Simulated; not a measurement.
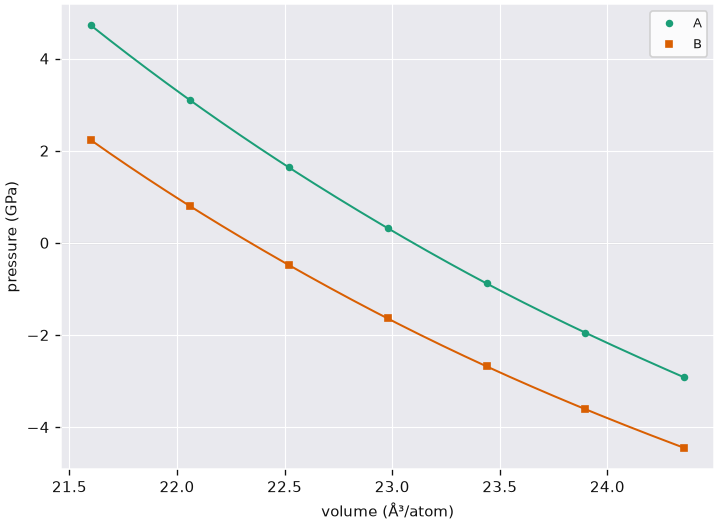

Plotted: pressure against volume, with one curve for each functional, for CaS (space group Fm-3m). The labels are replaced by letters. In alphabetical order the cases are: PBEsol; r2SCAN.

Method: all-electron LAPW DFT, no spin polarisation; energies at scaled volumes of the given cell, shape and fractions fixed, counted from the fit's minimum, third-order Birch-Murnaghan fit. All runs: no spin polarisation.

```tsv
setting	value
k mesh	8×8×8
occupations	Fermi–Dirac
smearing width	0.05 eV
potentials	all electron LAPW, scalar relativistic
```

Which letter stands for which functional?

Answer. A: r2SCAN; B: PBEsol.

Timing: of two timed runs behind this (inputs of 2 atoms), the shorter took 29 s of wall time and the longer 40 s, on one thread of AMD EPYC 7R43 (Zen 3). The hosts were shared with other jobs. The program was a development build.
